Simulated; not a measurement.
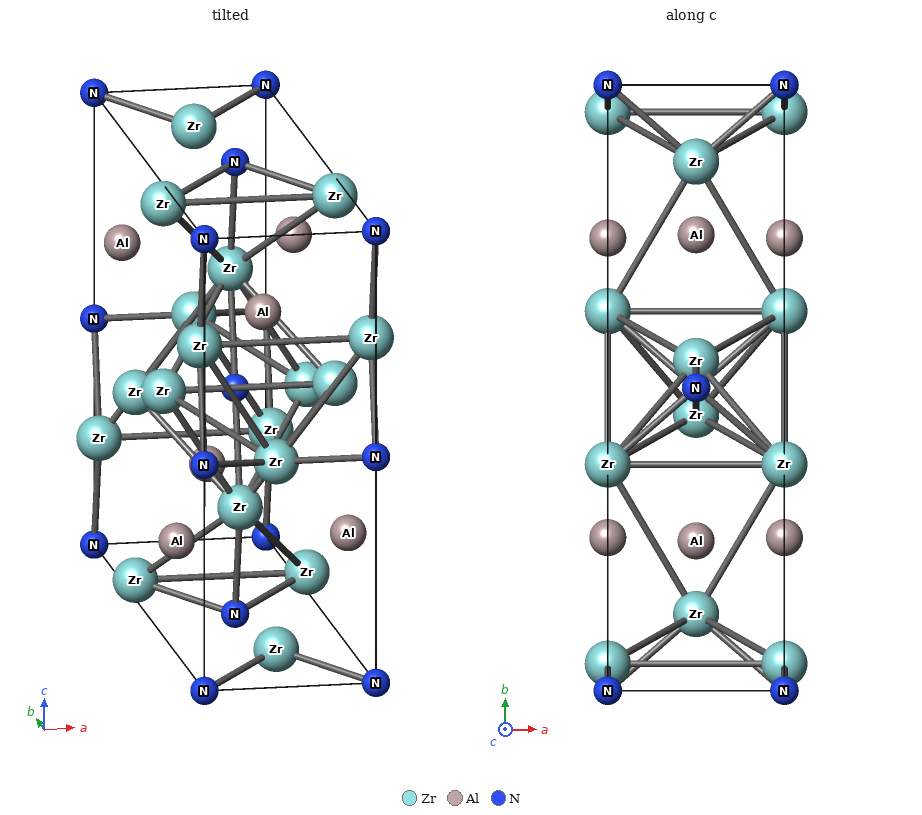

A ball-and-stick rendering, viewed slightly off an axis and along the c axis. The lines enclose the conventional unit cell; boundary atoms appear with their images. Cell: a = 3.37 Å, b = 11.56 Å, c = 9.01 Å, α = 90.00°, β = 90.00°, γ = 90.00°.

The initial geometry was a structure listed in the Materials Project. Earlier steps of the study may have refined or changed the cell and positions. An electronic-structure calculation with the program was run on it.

Characterise what is shown.

Answer. The stoichiometry is Zr$_{3}$AlN. Its lattice is base-centred orthorhombic, its space group Cmcm (No. 63). With Z = 4, the cell contains 12 Zr, 4 Al, 4 N.

Theory: DFT PBE, scalar-relativistic, plane waves, PAW. Numerical settings: plane waves up to 420 eV, k-points about 0.17 Å⁻¹ apart, Gaussian smearing of 0.1 eV, no spin polarisation.

Classify it as metallic or gapped, with the value.

Answer. A metal: bands cross the Fermi level.

What charge does Bader's analysis assign to each element?

Answer. Zr +0.97 to +1.11 e; Al -1.29 e; N -1.89 e.

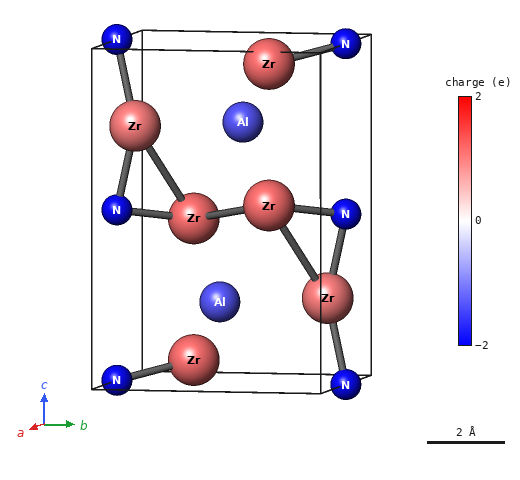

The atoms coloured by those charges. The run's cell of 10 atoms is drawn in a reduced setting, so axes and origin can differ from the first picture.

Does this geometry sit at a stationary point of the energy?

Answer. Yes. All forces vanish to within 0.01 eV/Å. The pressure is 0.0 GPa, close to zero.

The PBE single point behind this (10 atoms in its input) took 4.1 min (wall time) on one thread of Intel Xeon Platinum 8488C (Sapphire Rapids), with a peak memory of 1.7 GiB. Command: `dft run input.yaml --threads 1 --pin off --max-ram 2560MiB --backend cpu --events-out ev --progress --plain --runs-dir out`. The host was shared with other jobs. The program was a development build.
